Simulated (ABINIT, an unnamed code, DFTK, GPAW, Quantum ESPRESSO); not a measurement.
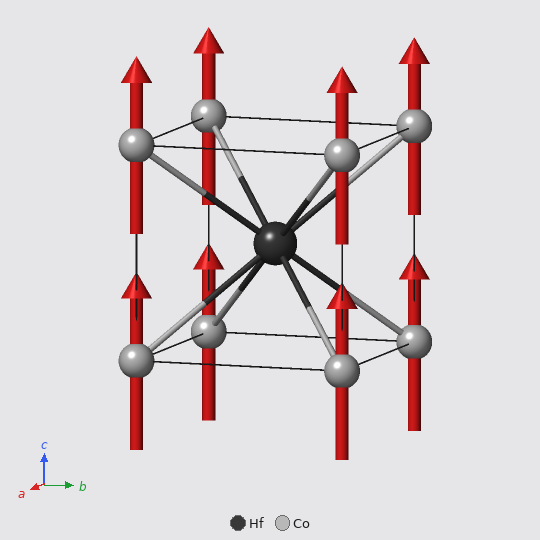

HfCo, caesium chloride (CsCl, B2) type, space group Pm-3m (No. 221), a = 3.164 Å, b = 3.164 Å, c = 3.164 Å, α = 90.00°, β = 90.00°, γ = 90.00°. The run's cell of 2 atoms, with the site moments from ABINIT (JTH PAW PBE v2.0) as arrows (above 0.25 μB; red up, blue down). The cell is a structure as deposited in the Crystallography Open Database.

One fixed geometry in five programs or potential sets. Alike in all runs: functional PBE; k mesh 8 × 8 × 8 on the run's cell of 2 atoms; occupations fermi-dirac, width 0.05 eV; collinear spin, ferromagnetic start; no spin-orbit coupling. All runs are metallic.

| program | pressure (GPa) | net moment (μB per cell of 2) |
| --- | --- | --- |
| ABINIT (JTH PAW PBE v2.0) | 0.4 | 0.92 |
| unnamed-code LAPW (all-electron) | ? | ? |
| GPAW (PAW data 1.2.1) | 0.9 | 0.92 |
| DFTK (PseudoDojo 0.4.1 standard) | 1.0 | 0.92 |
| Quantum ESPRESSO (SSSP 1.3 efficiency) | 0.9 | 0.90 |

> Estimate the row of unnamed-code LAPW (all-electron).

A pressure of 1.0 GPa and a moment of 0.93 μB. The other rows span 0.4 to 1.0 GPa and 0.90 to 0.92 μB.

> Is this cell larger or smaller than the equilibrium cell of this functional?

Smaller: all pressures given are positive (0.4 to 1.0 GPa), so its volume would grow, if only a little in a stiff crystal.

Plane-wave pressures hold the error of each finite cutoff. Each run keeps the magnetic state that it reached from a ferromagnetic start.

Wall-clock times with 2 atoms in the input: PBE single point in the unnamed code, 58 s on 2 threads. Time covers all that its run computed. The hosts were shared with other jobs. The unnamed code was a development build. The version of Quantum ESPRESSO was 7.5.
